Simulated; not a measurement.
## What a change does: geometry relaxation on MoTe$_{2}$

System: MoTe$_{2}$ (P6₃/mmc, 6 atoms in the cell).
Method of the first run: Kohn-Sham DFT of a periodic cell, r2SCAN with D3(BJ), built-in PAW, no spin polarisation.

The structure derives from an entry of the Crystallography Open Database. Text and figures count atoms from 1; the logs count them from 0 in places.

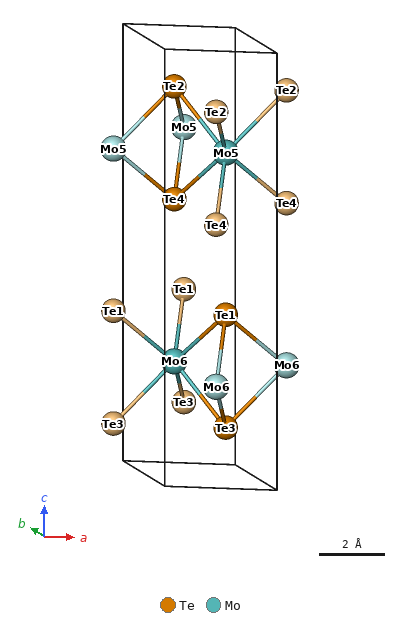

**Figure 1.** The input geometry (ball-and-stick view of the cell of the calculation, seen slightly off an axis; neighbours outside the cell are drawn fainter; atoms are numbered from 1 in the order of the input). An atom can appear more than once, as a periodic image. Near neighbours in the periodic cell (some may lie outside the picture): Te has 3 Mo at 2.72 Å; Mo has 6 Te at 2.72 Å.

Input file, the first run:
```yaml
crystal:
  lattice:
    - [3.5182, 0.0, 0.0]
    - [-1.7591, 3.0468505756, 0.0]
    - [0.0, 0.0, 13.9736]
  atoms:
    - { symbol: Te, position: [0.6666666667, 0.3333333333, 0.379] }
    - { symbol: Te, position: [0.3333333333, 0.6666666667, 0.879] }
    - { symbol: Te, position: [0.6666666667, 0.3333333333, 0.121] }
    - { symbol: Te, position: [0.3333333333, 0.6666666667, 0.621] }
    - { symbol: Mo, position: [0.6666666667, 0.3333333333, 0.75] }
    - { symbol: Mo, position: [0.3333333333, 0.6666666667, 0.25] }
hamiltonian:
  xc: r2scan
  pseudopotentials: { kind: paw }
  dispersion: d3bj
kpoints:
  mp_grid: { grid: [9, 9, 2] }
scf:
  occupations: { method: fermi_dirac, width: 0.05 }
output:
  forces: true
  stress: true
  eigenvalues: true
relax:
  f_tol: 0.01
  max_steps: 40
  cell: { stress_tol: 0.05 }
```

Launched with:
```bash
dft run input.yaml --threads 2 --pin off --max-ram 5632MiB --backend cpu --events-out ev --progress --plain --runs-dir out
```

Hardware: 2 threads of Intel Xeon (Granite Rapids), 16 GiB of memory available, shared host.

Output, shortened to warnings, some set-up lines, iterations and results (the first run):
```
Warning: the engine holds no damping parameters fitted to this dispersion correction and functional, so the run takes those fitted to r2scan beside the three-body term, which d3bj leaves out (hamiltonian.dispersion, under Limitations)
Basis set: ecut = 500 eV, 3795 PW (Γ), exchange–correlation on 108×108×432 points (64 copies of the dense FFT grid, shifted against one another)
Symmetry: 24 space group operations
k-points: 24 of 162
Initial density: superposition of atomic densities (neutral atoms: chi_scale 0, normalization atom), corrected by the library's trained network
[...]
SCF iter   1: F=—  HF=-37917.670399 eV  |F-HF|=—  |Δ(HF+E_count)|=         —  Δρ=8.63e-3  dr2=2.12e-1  dr2_τ=3.93e-2  ethr=1.77e-3  ⟨swp⟩=7.6  Hψ=5298  notcnv=0
SCF iter   2: F=—  HF=-37917.731246 eV  |F-HF|=—  |Δ(HF+E_count)|=   6.08e-2  Δρ=4.54e-3  dr2=4.04e-2  dr2_τ=1.16e-2  ethr=2.30e-4  ⟨swp⟩=3.0  Hψ=2257  notcnv=0  defer=51
SCF iter   3: F=—  HF=-37917.731939 eV  |F-HF|=—  |Δ(HF+E_count)|=   6.94e-4  Δρ=2.67e-3  dr2=4.20e-3  dr2_τ=2.61e-4  ethr=4.39e-5  ⟨swp⟩=2.0  Hψ=1548  notcnv=0  defer=51
SCF iter   4: F=—  HF=-37917.737347 eV  |F-HF|=—  |Δ(HF+E_count)|=   5.41e-3  Δρ=2.42e-4  dr2=7.42e-5  dr2_τ=7.27e-6  ethr=4.57e-6  ⟨swp⟩=2.0  Hψ=1869  notcnv=0  defer=51
SCF iter   5: F=—  HF=-37917.737488 eV  |F-HF|=—  |Δ(HF+E_count)|=   1.41e-4  Δρ=7.35e-5  dr2=7.01e-6  dr2_τ=2.63e-7  ethr=8.06e-8  ⟨swp⟩=2.4  Hψ=2100  notcnv=0  defer=51
[... 35 lines ...]
SCF iter   4: F=—  HF=-37917.745475 eV  |F-HF|=—  |Δ(HF+E_count)|=   4.47e-8  Δρ=9.70e-7  dr2=1.02e-9  dr2_τ=2.02e-10  ethr=3.00e-11  ⟨swp⟩=2.0  Hψ=1466  notcnv=0
SCF iter   5: F=—  HF=-37917.745475 eV  |F-HF|=—  |Δ(HF+E_count)|=   1.33e-9  Δρ=4.44e-7  dr2=1.41e-10  dr2_τ=6.21e-11  ethr=1.11e-12  ⟨swp⟩=2.0  Hψ=1776  notcnv=0
SCF iter   6: F=-37917.745475 eV  HF=-37917.745475 eV  |F-HF|=1.46e-11  |Δ(HF+E_count)|=   2.23e-9  Δρ=7.03e-8  dr2=1.46e-11  dr2_τ=6.80e-13  ethr=1.00e-12  ⟨swp⟩=6.0  …
SCF 5 converged in 6 iterations: F = -37917.745475 eV  dr2 = 1.46e-11
relax step   5: F+E_penalty+E_count = -37917.74547498 eV  Δ(F+E_penalty+E_count) = -6.371e-4 eV  max|allowed force component| = 1.721e-3 eV/Å  Δτ_max = 0.0000 Å  P = +0.009 …
basis re-selected at this cell: Δ(F+E_penalty+E_count) = -6.371e-4 eV, ΔP = +0.002 GPa vs the last step (what re-selecting the basis moved, of the pressure what is left beyond the Pulay correction that the steps carried, after the strain that the cell walked since its last selection, with what the …
SCF converged after 6 iterations
Free energy (F): -37917.745475 eV
Harris-Foulkes:  -37917.745475 eV  (|F-HF|=1.46e-11)
Internal energy: -37917.745469 eV  (E = F + TS)
E sigma→0 (E₀):  -37917.745472 eV
Entropy (-TS):   -0.000006 eV (-0.001 meV/atom)
Fermi energy:    12.474829 eV
--- Per-component energies (eV) ---
  E_band       = -1249.407921
  E_kinetic    = 1606.125268
  E_local      = -7636.774367  (includes V_loc(G=0)·N_el)
  E_nonlocal   = -953.542127
  E_hartree    = 4246.020798
  E_xc         = -819.000973
  E_vxc        = -960.475990  (∫ρ·V_xc dr)
  E_paw        = -25182.375090  (= ΣΔE_a)
  E_vpaw       = -1857.773943  (= ΣTr[D̂ρ^β])
  E_aug_tail   = -0.000154  (compensation charges beyond the density's cutoff)
  E_vtau       = 60.991901  (kinetic-family band-sum trace: ∫τ·v_τ [+ j·A + Jᵃ·Aᵃ] dr)
  E_ewald      = -9177.414651
  E_disp       = -1.481188  (pairwise vdW)
  E_core_change = 0.697015  (= ΣΔE_core)
  E_smearing   = -0.000006  (= −TS)
  E_closure    = 0.000000  (closes the sum)
  Σ components = -37917.745475   (vs F -37917.745475, Δ=0.00e0)
--- Forces (eV/Å), atoms counted from 1 ---
  atom   1  Te     0.00000000    -0.00000000     0.00172111
  atom   2  Te     0.00000000     0.00000000     0.00172111
  atom   3  Te     0.00000000    -0.00000000    -0.00172111
  atom   4  Te     0.00000000     0.00000000    -0.00172111
  atom   5  Mo     0.00000000    -0.00000000     0.00000000
  atom   6  Mo     0.00000000     0.00000000     0.00000000
  max |Σ_I F_I| component: 1.16e-17 eV/Å
--- Stress (GPa, compression-positive) ---
        0.006664       0.000000       0.000000
        0.000000       0.006664       0.000000
        0.000000       0.000000       0.014589
  P = ⅓ Tr σ = 0.0093 GPa (0.093 kbar)
--- Relaxed structure (4 steps of the walk, 3 accepted, 1 SCFs on fresh bases) ---
  F+E_penalty+E_count = -37917.74547498 eV   max|allowed force component| = 1.721e-3 eV/Å   (the final SCF, on the basis selected at the relaxed cell)
  cell:  # Å, volume = 152.7266 Å³
    - [3.5367522101194866, 0.0, 0.0]
[...]
```

The second run used a changed input.

The two runs side by side:

```csv
quantity,the first run,the second run
outcome,converged,converged
free energy per atom (eV),−6319.6242,−6319.3842
gap on the mesh (eV),0.93,1.06
pressure (GPa),0.01,0.01
volume per atom (Å³),25.45,26.99
largest force (eV/Å),0.002,0.001
SCF iterations,35,55
irreducible k-points,24,24
wall time (shared host),31 s,49 s
```

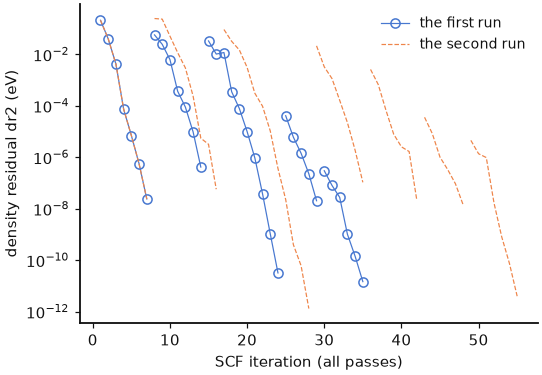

**Figure 2.** Convergence of the two runs: density residual dr2 against the SCF iteration. A break in a curve parts two SCF passes. The first run takes 35 iterations in all, and the second run takes 55.

Which change of the input explains these differences?

The change (lines with − go, lines with + come):
```diff
-  dispersion: d3bj
```

The total energies belong to different models, so their difference says nothing on which is more stable or more accurate. The gap on the mesh goes from 0.93 to 1.06 eV. The volume per atom goes from 25.45 to 26.99 Å³. The SCF takes 55 iterations over all geometry steps against 35. On the same kind of shared host the second run took about 1.6 times as long.

Output, shortened to warnings, some set-up lines, iterations and results (the second run):
```
Basis set: ecut = 500 eV, 3795 PW (Γ), exchange–correlation on 108×108×432 points (64 copies of the dense FFT grid, shifted against one another)
Symmetry: 24 space group operations
k-points: 24 of 162
Initial density: superposition of atomic densities (neutral atoms: chi_scale 0, normalization atom), corrected by the library's trained network
[...]
SCF iter   1: F=—  HF=-37916.158831 eV  |F-HF|=—  |Δ(HF+E_count)|=         —  Δρ=8.63e-3  dr2=2.12e-1  dr2_τ=3.93e-2  ethr=1.77e-3  ⟨swp⟩=7.6  Hψ=5298  notcnv=0
SCF iter   2: F=—  HF=-37916.219678 eV  |F-HF|=—  |Δ(HF+E_count)|=   6.08e-2  Δρ=4.54e-3  dr2=4.04e-2  dr2_τ=1.16e-2  ethr=2.30e-4  ⟨swp⟩=3.0  Hψ=2257  notcnv=0  defer=51
SCF iter   3: F=—  HF=-37916.220372 eV  |F-HF|=—  |Δ(HF+E_count)|=   6.94e-4  Δρ=2.67e-3  dr2=4.20e-3  dr2_τ=2.61e-4  ethr=4.39e-5  ⟨swp⟩=2.0  Hψ=1548  notcnv=0  defer=51
SCF iter   4: F=—  HF=-37916.225780 eV  |F-HF|=—  |Δ(HF+E_count)|=   5.41e-3  Δρ=2.42e-4  dr2=7.42e-5  dr2_τ=7.27e-6  ethr=4.57e-6  ⟨swp⟩=2.0  Hψ=1869  notcnv=0  defer=51
SCF iter   5: F=—  HF=-37916.225921 eV  |F-HF|=—  |Δ(HF+E_count)|=   1.41e-4  Δρ=7.35e-5  dr2=7.01e-6  dr2_τ=2.63e-7  ethr=8.06e-8  ⟨swp⟩=2.4  Hψ=2100  notcnv=0  defer=51
[... 59 lines ...]
SCF iter   5: F=—  HF=-37916.305129 eV  |F-HF|=—  |Δ(HF+E_count)|=   4.28e-8  Δρ=1.20e-6  dr2=8.03e-10  dr2_τ=6.74e-10  ethr=1.81e-11  ⟨swp⟩=2.1  Hψ=1968  notcnv=0
SCF iter   6: F=—  HF=-37916.305129 eV  |F-HF|=—  |Δ(HF+E_count)|=   1.23e-8  Δρ=1.75e-7  dr2=7.44e-11  dr2_τ=1.48e-12  ethr=1.00e-12  ⟨swp⟩=2.0  Hψ=1776  notcnv=0
SCF iter   7: F=-37916.305129 eV  HF=-37916.305129 eV  |F-HF|=1.46e-11  |Δ(HF+E_count)|=  4.37e-11  Δρ=4.99e-8  dr2=3.96e-12  dr2_τ=3.47e-13  ethr=1.00e-12  ⟨swp⟩=5.9  …
SCF 7 converged in 7 iterations: F = -37916.305129 eV  dr2 = 3.96e-12
relax step   7: F+E_penalty+E_count = -37916.30512928 eV  Δ(F+E_penalty+E_count) = -2.975e-3 eV  max|allowed force component| = 9.186e-4 eV/Å  Δτ_max = 0.0000 Å  P = +0.012 …
basis re-selected at this cell: Δ(F+E_penalty+E_count) = -2.975e-3 eV, ΔP = +0.009 GPa vs the last step (what re-selecting the basis moved, of the pressure what is left beyond the Pulay correction that the steps carried, after the strain that the cell walked since its last selection, with what the …
SCF converged after 7 iterations
Free energy (F): -37916.305129 eV
Harris-Foulkes:  -37916.305129 eV  (|F-HF|=1.46e-11)
Internal energy: -37916.305126 eV  (E = F + TS)
E sigma→0 (E₀):  -37916.305128 eV
Entropy (-TS):   -0.000003 eV (-0.000 meV/atom)
Fermi energy:    11.470541 eV
--- Per-component energies (eV) ---
  E_band       = -1336.833760
  E_kinetic    = 1603.726719
  E_local      = -8535.014874  (includes V_loc(G=0)·N_el)
  E_nonlocal   = -953.664190
  E_hartree    = 4651.873725
  E_xc         = -817.820276
  E_vxc        = -958.893552  (∫ρ·V_xc dr)
  E_paw        = -25182.336609  (= ΣΔE_a)
  E_vpaw       = -1857.775397  (= ΣTr[D̂ρ^β])
  E_aug_tail   = -0.000160  (compensation charges beyond the density's cutoff)
  E_vtau       = 61.040268  (kinetic-family band-sum trace: ∫τ·v_τ [+ j·A + Jᵃ·Aᵃ] dr)
  E_ewald      = -8683.766476
  E_core_change = 0.697015  (= ΣΔE_core)
  E_smearing   = -0.000003  (= −TS)
  E_closure    = -0.000000  (closes the sum)
  Σ components = -37916.305129   (vs F -37916.305129, Δ=0.00e0)
--- Forces (eV/Å), atoms counted from 1 ---
  atom   1  Te    -0.00000000     0.00000000     0.00091859
  atom   2  Te     0.00000000    -0.00000000     0.00091859
  atom   3  Te    -0.00000000     0.00000000    -0.00091859
  atom   4  Te     0.00000000    -0.00000000    -0.00091859
  atom   5  Mo     0.00000000     0.00000000    -0.00000000
  atom   6  Mo     0.00000000    -0.00000000     0.00000000
  max |Σ_I F_I| component: 1.16e-17 eV/Å
--- Stress (GPa, compression-positive) ---
        0.006157      -0.000000      -0.000000
        0.000000       0.006157      -0.000000
       -0.000000      -0.000000       0.023214
  P = ⅓ Tr σ = 0.0118 GPa (0.118 kbar)
--- Relaxed structure (6 steps of the walk, 5 accepted, 1 SCFs on fresh bases) ---
  F+E_penalty+E_count = -37916.30512928 eV   max|allowed force component| = 9.186e-4 eV/Å   (the final SCF, on the basis selected at the relaxed cell)
  cell:  # Å, volume = 161.9449 Å³
    - [3.5635027308397733, 1.0286573693084943e-33, 0.0]
[...]
```

For the first run: Warnings: the dispersion correction has no parameters fitted for this combination and takes those fitted for r2SCAN with other terms.
